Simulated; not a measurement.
WO₃: several calculations on one system

### One mode

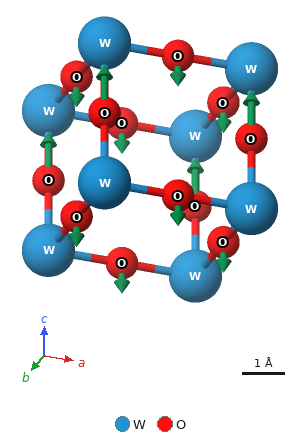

One vibrational mode of a crystal of WO3 relaxed at 3 GPa at the zone centre. The green arrows give the relative displacements of the atoms. Style: ball-and-stick. Shown: the cell of the calculation, from a free direction.

Computed with an electronic-structure code, DFT PBEsol, scalar-relativistic, plane waves, PAW. Set-up: plane-wave cutoff 420 eV; k-point mesh 10 × 10 × 10; occupations fixed; target pressure 3 GPa; no spin polarisation.

Frequencies are those without the non-analytic (LO–TO) term.

> Describe the mode and give its frequency.

This is the T₁u mode (triply degenerate; one member of the set is drawn) at 17.7 THz, the highest optical level (1 lower level is imaginary, so the structure is unstable), infrared-active by symmetry. The W atoms stay at rest; atoms of one kind move against one another, with no net shift of their sublattice; of the bonds it mainly stretches O–W, some lengthening while others shorten. Its infrared intensity is 170 (D/Å)²/amu for the set.

### One mode

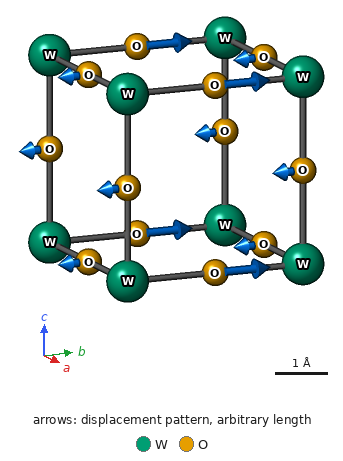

One vibrational mode of a crystal of WO3 relaxed at 8 GPa at the zone centre. Displacements are drawn as blue arrows; their common scale and sign are arbitrary. The picture is a ball-and-stick view of the cell of the calculation, seen slightly off an axis.

These are results of DFT PBEsol, scalar-relativistic, plane waves, PAW, not measurements. (plane-wave cutoff 420 eV; k-point mesh 10 × 10 × 10; occupations fixed; target pressure 8 GPa; no spin polarisation)

Frequencies are those without the non-analytic (LO–TO) term.

> What mode is this, and where does it lie in the spectrum?

This is the T₁u mode (triply degenerate; one member of the set is drawn) at 18.6 THz, the highest optical level (1 lower level is imaginary, so the structure is unstable), infrared-active by symmetry. The W atoms hardly move; of the bonds it mainly stretches O–W, some lengthening while others shorten. Its infrared intensity is 200 (D/Å)²/amu for the set.

### Softest mode

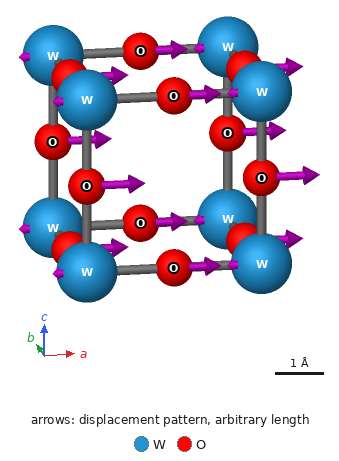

The lowest optical mode of crystalline WO3 relaxed at 15 GPa, space group Pm-3m (No. 221), at the zone centre. Displacements are drawn as purple arrows; their common scale and sign are arbitrary. The picture is a ball-and-stick view of the cell of the calculation, seen slightly off an axis.

All numbers below come from DFT PBEsol, scalar-relativistic, plane waves, PAW. (plane-wave cutoff 420 eV; k-point mesh 10 × 10 × 10; occupations fixed; target pressure 15 GPa; no spin polarisation)

Frequencies are those without the non-analytic (LO–TO) term.

> Is this crystal at a minimum with respect to the drawn distortion?

No. This is the T₁u mode (triply degenerate; one member of the set is drawn) at 238i cm⁻¹, the lowest optical level, infrared-active by symmetry. All motion is along a; it stretches short O–W bonds (1.87 Å); the kinetic energy is shared as O 80 %, W 20 %. The frequency is imaginary, so the structure is unstable against this distortion. Freezing in the drawn pattern lowers the space group from Pm-3m to P4mm (No. 99). Its infrared intensity is 260 (D/Å)²/amu for the set.

Time and hardware: 3 timed runs behind this (PBEsol phonon) needed 2.8 to 3 min of wall time each, on one thread of AMD EPYC 7R43 (Zen 3). Launch command: `dft run input.yaml --threads 1 --pin off --max-ram 3072MiB --backend cpu --events-out ev --progress --plain --runs-dir out`. The hosts were shared, and the program was a development build.
